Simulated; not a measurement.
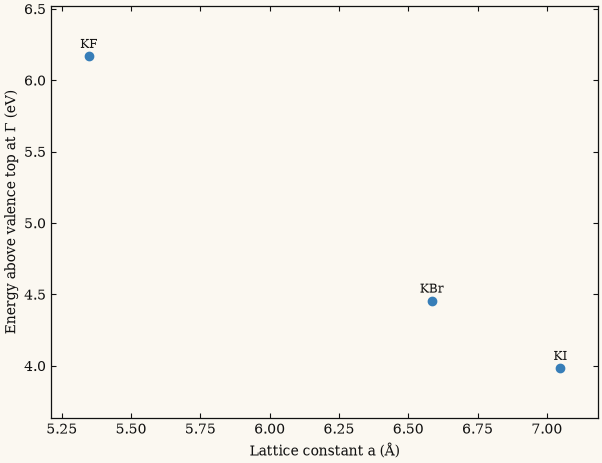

Lowest conduction level at Γ, counted from the valence-band top at Γ, for three rocksalt crystals against the lattice constant, each in its database cell. All by the program (PAW made for the crystal) with PBE, without spin-orbit coupling, no moments; potentials: PAW data sets made for the crystal.

How does the value at Γ change from F to I?

KF 6.17, KBr 4.45 and KI 3.98 eV: it falls at each step to the heavier element.

```csv
compound,a (Å),k mesh,Γ (eV)
KF,5.347,8×8×8,6.17
KBr,6.585,6×6×6,4.45
KI,7.049,8×8×8,3.98
```

LDA, GGA and most meta-GGA functionals understate gaps. Spin-orbit coupling is left out, which matters for I and Br.

Timing: 3 timed runs behind this (inputs of 2 atoms) took 6.1 to 26 s of wall time each, on one thread (processor not recorded). The program was a development build.
